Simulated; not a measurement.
A series of calculations on ZrH₂

Part 1: Relaxation

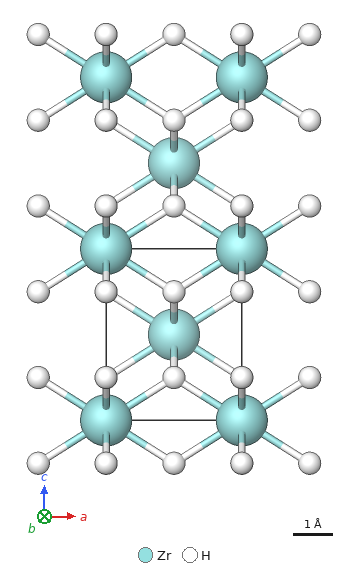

A crystal of ZrH2 (set up in I4/mmm), before the relaxation. A ball-and-stick model of the conventional cell (2 times the calculation's cell), repeated 1 × 1 × 2 with one cell outlined, seen along the b axis. Lengths and directions refer to the drawn axes.

All numbers below come from an electronic-structure code, DFT r2SCAN, scalar-relativistic, plane waves, PAW.

Input file:
```yaml
crystal:
  lattice:
    - [-1.76, 1.76, 2.2245]
    - [1.76, -1.76, 2.2245]
    - [1.76, 1.76, -2.2245]
  atoms:
    - { symbol: Zr, position: [0.0, 0.0, 0.0] }
    - { symbol: H, position: [0.75, 0.25, 0.5] }
    - { symbol: H, position: [0.25, 0.75, 0.5] }
basis:
  ecutwfc: 500
kpoints:
  mp_grid: { grid: [16, 16, 16] }
hamiltonian:
  xc: r2scan
scf:
  occupations: { method: gaussian, width: 0.1 }
output:
  forces: true
  stress: true
  eigenvalues: true
relax:
  adjacent_minimum: "off"
  f_tol: 0.005
  max_steps: 80
  cell: { stress_tol: 0.05 }
```

Command:
```bash
dft run input.yaml --threads 1 --pin off --max-ram 1331MiB --backend cpu --events-out ev --progress --plain --runs-dir out
```

> Where does the relaxation end?

No atom moves by more than 0.005 Å relative to the cell. The drawn cell changes as follows: a = b 3.520 → 3.522 Å (+0.1 %), c 4.449 → 4.430 Å (−0.4 %); the volume changes by −0.3 %. Among the contacts that change: Zr1–Zr1 3.338 → 3.333 Å. The space group stays I4/mmm (No. 139). After 2 accepted moves (4 points after the start) the energy has fallen by 0.1 meV per atom. All forces vanish by symmetry, so only the cell relaxes. Pressure: −0.40 GPa at the start and 0.00 GPa at the end. The line search rejected the trial step at point 1 of the run, counted from 0. At 1 point the geometry stayed and the basis and grid were re-selected for the new cell (energy shift of less than 0.05 meV per atom at most each time). The run took of the order of 30 core-seconds on a shared host.

Step by step:

```csv
step,"E − E(0), meV/atom","pressure, GPa","volume, Å³/atom",note
0,0.00,-0.40,9.187,
1,0.03,0.84,9.102,rejected
2,-0.09,-0.02,9.159,
3,-0.09,0.00,9.157,
4,-0.07,0.00,9.157,"same geometry, new basis"
```

Part 2: Relaxation

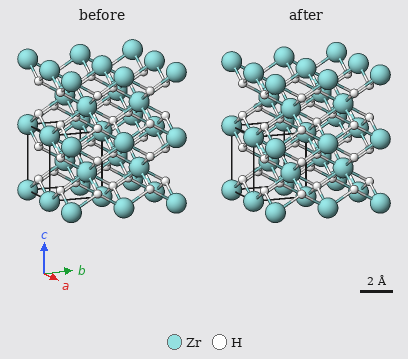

The structure of a crystal of ZrH2 (set up in I4/mmm) before (left) and after (right) a relaxation, at one scale.

A ball-and-stick model of the cell of the calculation, repeated 2 × 2 × 2 with one cell outlined, seen slightly off an axis.

Case: biaxial strain in the a-b plane of +4.0 %; c and atoms relaxed.

These are results of DFT r2SCAN, scalar-relativistic, plane waves, PAW, not measurements. Settings: plane-wave cutoff 500 eV; k-point mesh 10 × 10 × 8; occupations gaussian; smearing width 0.1 eV; no spin polarisation; cell relaxed at fixed a, b, gamma; force threshold 0.008 eV/Å; at most 40 steps.

**Summarise the run.**

Over 2 accepted moves (4 points after the start) the energy falls by 1.9 meV per atom. All forces vanish by symmetry, so only the cell relaxes. The pressure goes from −7.61 to −5.62 GPa. The line search rejected the trial step at point 1 of the run, counted from 0. At 1 point the geometry stayed and the basis and grid were re-selected for the new cell (energy shift of 0.1 meV per atom at most each time). No atom moves by more than 0.005 Å relative to the cell. The drawn cell changes as follows: a = b unchanged at 3.663 Å, c 4.323 → 4.238 Å (−2.0 %); the volume changes by −2.0 %. Among the contacts that change: Zr–Zr 3.374 → 3.346 Å, H–Zr 2.127 → 2.116 Å. The space group stays I4/mmm (No. 139).

Part 3: Series

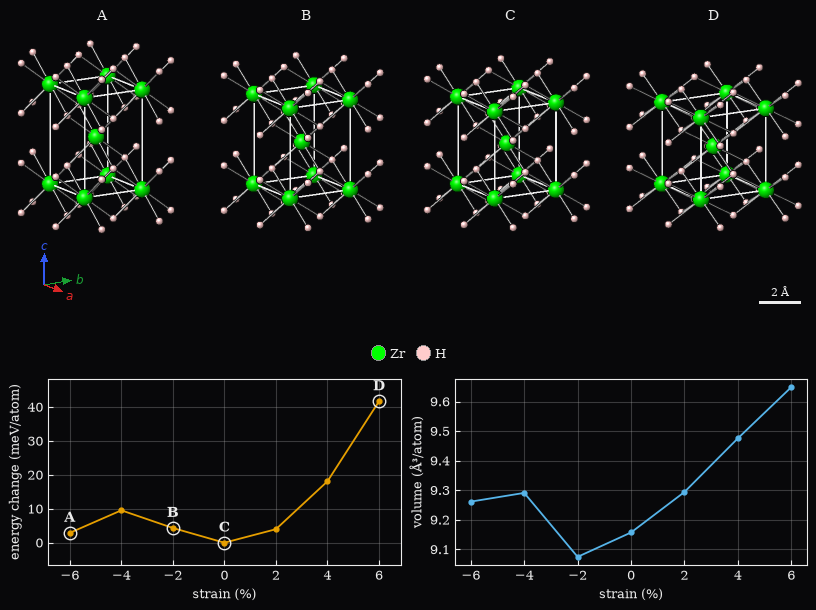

Members of a series of calculations on a crystal of ZrH$_{2}$ (set up in I4/mmm), marked on the first curve. The picture is a ball-and-stick view of the cell of the calculation, seen from a free direction.

All numbers below come from DFT r2SCAN, scalar-relativistic, plane waves, PAW. Set-up: plane-wave cutoff 500 eV; k-point mesh 10 × 10 × 8; occupations gaussian; smearing width 0.1 eV; no spin polarisation.

### Which kind of strain is it, and how does the structure respond?

Biaxial strain in the a–b plane, c and atoms relaxed. A (strain −6.0 %): energy change 2.9 meV/atom, volume 9.26 Å³ per atom. B (strain −2.0 %): energy change 4.3 meV/atom, volume 9.07 Å³ per atom. C (strain 0.0 %): energy change 0.0 meV/atom, volume 9.16 Å³ per atom. D (strain 6.0 %): energy change 41.6 meV/atom, volume 9.65 Å³ per atom. The rest compares A with D. Cell: a = b 3.310 → 3.733 Å (+12.8 %), c 5.071 → 4.154 Å (−18.1 %). Volume +4.2 %. Near-neighbour distances before and after: H–Zr 2.085 → 2.136 Å.
